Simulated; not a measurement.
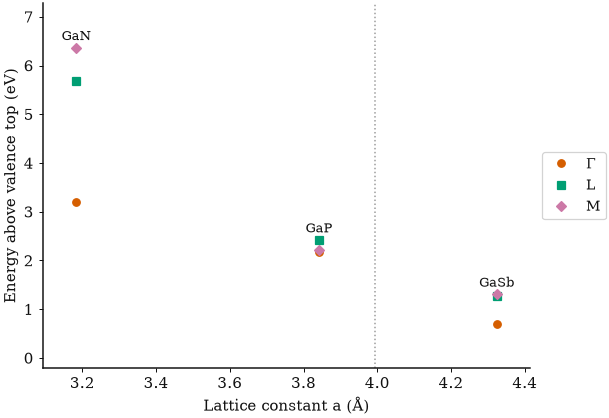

Lowest conduction level at each named k point, counted from the valence-band top at Γ, for four wurtzite crystals against the lattice constant, each in a cell relaxed with r2SCAN. All by the program with HSE06, without spin-orbit coupling, no moments; potentials: built-in PAW set.

| compound | a (Å) | k mesh | Γ (eV) | L (eV) | M (eV) |
| --- | --- | --- | --- | --- | --- |
| GaN | 3.183 | 6×6×4 | 3.20 | 5.69 | 6.37 |
| GaP | 3.842 | 6×6×4 | 2.18 | 2.42 | 2.22 |
| GaSb | 4.324 | 6×6×4 | 0.70 | 1.27 | 1.31 |

Q: GaAs (a = 3.994 Å, dotted line) is left out. Estimate its value at Γ.

A: A straight line through the other values at Γ gives 1.57 eV. The run gives 1.35 eV at Γ, 1.95 eV at L and 1.95 eV at M, so the line misses by 0.22 eV: a straight line in the lattice constant doesn't capture this level.

Q: With the valence top at Γ, which of these have their lowest conduction level there too?

A: GaN, GaAs and GaSb (direct among these points). GaP is too close to call.

The PAW data sets were made with another functional. Spin-orbit coupling is left out, which matters for Sb and As. GaN, GaP and GaAs: the k mesh is thin for exact exchange. The usual form of GaP is zincblende. The usual form of GaAs is zincblende. The usual form of GaSb is zincblende.

Cost: 4 timed runs behind this (HSE06 single point; inputs of 4 atoms) took 38 s to 3.1 min of wall time each, on 2 to 4 threads of Arm Neoverse V1 or Intel Xeon at 2.7 GHz (where recorded). Launch command of the longest: `dft run input.yaml --threads 2 --pin off --max-ram 2211MiB --backend cpu --events-out ev --progress --plain --runs-dir out`. Some hosts were shared, so the times are rough. The program was a development build.
